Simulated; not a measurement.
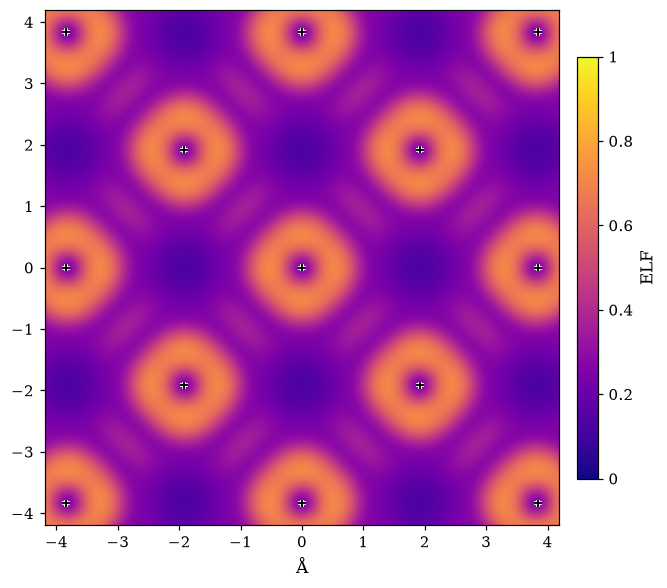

The electron localisation function on a plane through atoms (crosses mark nuclei in the plane).

All numbers below come from DFT r2SCAN, scalar-relativistic, plane waves, PAW.

Candidates:
A. SiGe, a = 3.90 Å, b = 3.90 Å, c = 6.45 Å, α = 90.00°, β = 90.00°, γ = 120.00°. Space group P6₃mc; a cell that goes back to a database of computed crystals (as listed there, or changed since), not necessarily the ambient phase.
B. Ir, a = 3.84 Å, b = 3.84 Å, c = 3.84 Å, α = 90.00°, β = 90.00°, γ = 90.00°. Space group Fm-3m; a cell that goes back to a database of computed crystals (as listed there, or changed since), not necessarily the ambient phase; computed without spin polarisation.
C. Ag, a = 2.90 Å, b = 2.90 Å, c = 9.48 Å, α = 90.00°, β = 90.00°, γ = 120.00°. Space group P6₃/mmc; a cell that goes back to a database of computed crystals (as listed there, or changed since), not necessarily the ambient phase.

Question: Which candidate gave the map?

Answer: Candidate B: Ir on the (001) plane of the conventional cell, which holds Ir. Ir–Ir (2.72 Å): the ELF is about 0.35 at the midpoint (no localised pair shows between them).

Cost: 3 timed runs behind this needed 34 s to 4.4 min of wall time each, on one thread of various Arm Neoverse and Intel Xeon processors. Launch command: `dft run input.yaml --threads 1 --pin off --max-ram 2560MiB --backend cpu --events-out ev --progress --plain --runs-dir out`. The hosts were shared, so the times are rough. The program was a development build.
